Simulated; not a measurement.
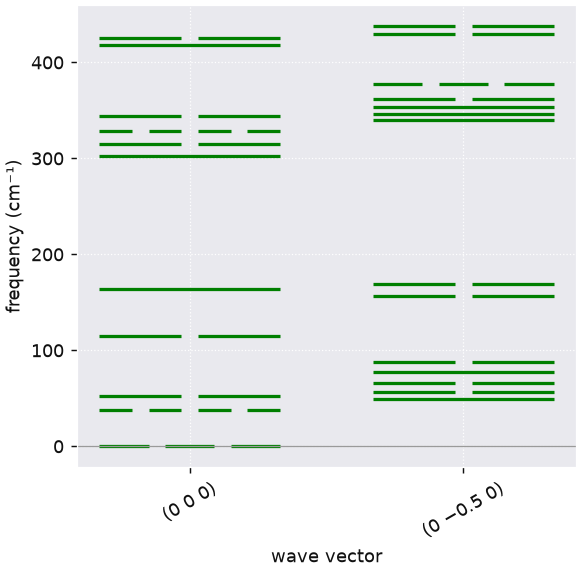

The picture above shows the phonon frequencies at several wave vectors (in fractions of the reciprocal vectors of the given cell). Imaginary frequencies are drawn as negative.

Calculation: harmonic phonon frequencies at the irreducible points of a q mesh with atoms at rest in the given cell, q in fractions of the reciprocal cell vectors, no long-range term at q = 0, imaginary frequencies are negative, the first points where there are many; plane waves with PAW datasets. Level: PBE, no spin polarisation.

### For which of these solids was it computed?
A. CdO, P6_3mc (No. 186), 16.9 Å³/atom
B. CdTe, P6_3mc (No. 186), 36.3 Å³/atom
C. PtSe₂, P-3m1 (No. 164), 26.5 Å³/atom
D. Cd₄SeS₃, P-4m2 (No. 115), 26.9 Å³/atom

A, CdO: modes from 0.0 to 437.7 cm⁻¹. The others give: CdTe, modes from 0.0 to 141.0 cm⁻¹; PtSe₂, modes from 0.0 to 222.1 cm⁻¹; Cd₄SeS₃, modes from 0.0 to 276.2 cm⁻¹.

For Cd₄SeS₃, limits of the calculation: response not fully shown to be converged on the k mesh; vibrations at or below zero.

For CdO, limits of the calculation: metal sensitive to the k mesh; no spin polarisation, a magnetic state may lie lower.

For CdTe, limits of the calculation: response not fully shown to be converged on the k mesh; vibrations at or below zero.

For PtSe₂, limits of the calculation: response not fully shown to be converged on the k mesh; vibrations at or below zero.

Time and hardware: 4 timed runs behind this (PBE phonon) took 14 to 25 min of wall time each, on 1 to 4 threads of various Arm Neoverse and Intel Xeon processors. Launch command of the longest: `dft run input.yaml --threads 1 --pin off --max-ram 2560MiB --backend cpu --events-out ev --progress --plain --runs-dir out`. The hosts were shared with other jobs. The program was a development build.
